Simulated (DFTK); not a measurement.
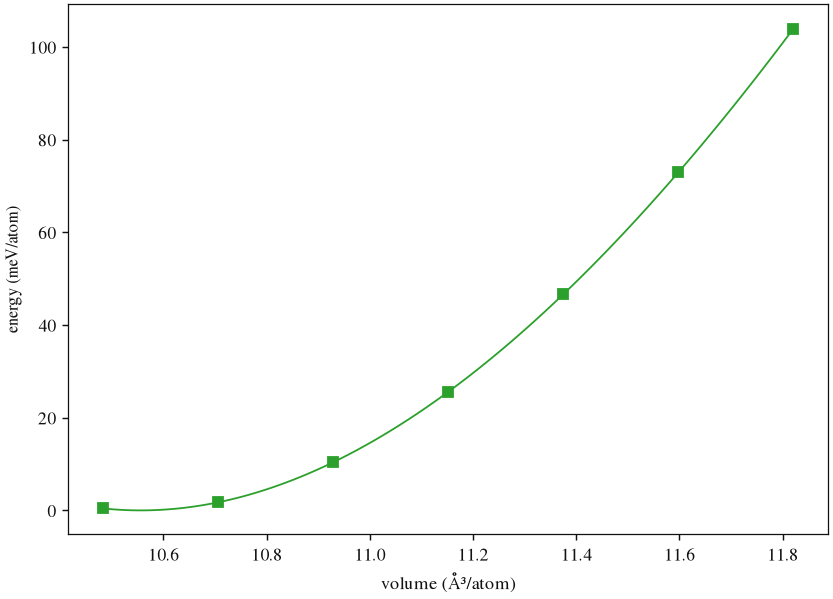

The plot gives the computed energy against volume.

Method: plane-wave DFT, no spin polarisation; energies at scaled volumes of the given cell, shape and fractions fixed, counted from the fit's minimum, third-order Birch-Murnaghan fit (DFTK 0.8.2). Level: PBEsol.

> For which of these solids was it computed?
A. HfO₂, Fm-3m (No. 225)
B. InP, P6_3mc (No. 186)
C. MoP, P-6m2 (No. 187)

A, HfO₂: energy from 0 meV/atom to 104 meV/atom, V0 10.56 Å³/atom, B0 268 GPa. The others give: MoP, energy from 0.21 meV/atom to 55.08 meV/atom, V0 14.13 Å³/atom, B0 242 GPa; InP, energy from 0.34 meV/atom to 24.53 meV/atom, V0 25.42 Å³/atom, B0 66.4 GPa.

For InP, limits of the calculation: the atomic fractions, and in a volume scan the shape, are frozen while scaling, which makes layered, chain and framework solids too stiff.

For MoP, limits of the calculation: the atomic fractions, and in a volume scan the shape, are frozen while scaling, which makes layered, chain and framework solids too stiff.

Cost: 3 timed runs behind this (PBEsol equation of state; inputs of 2 to 4 atoms) took 15 to 57 min of wall time each, on one thread of various Intel Xeon processors. Launch command: `julia --threads=1 run.jl`. The hosts were shared with other jobs.
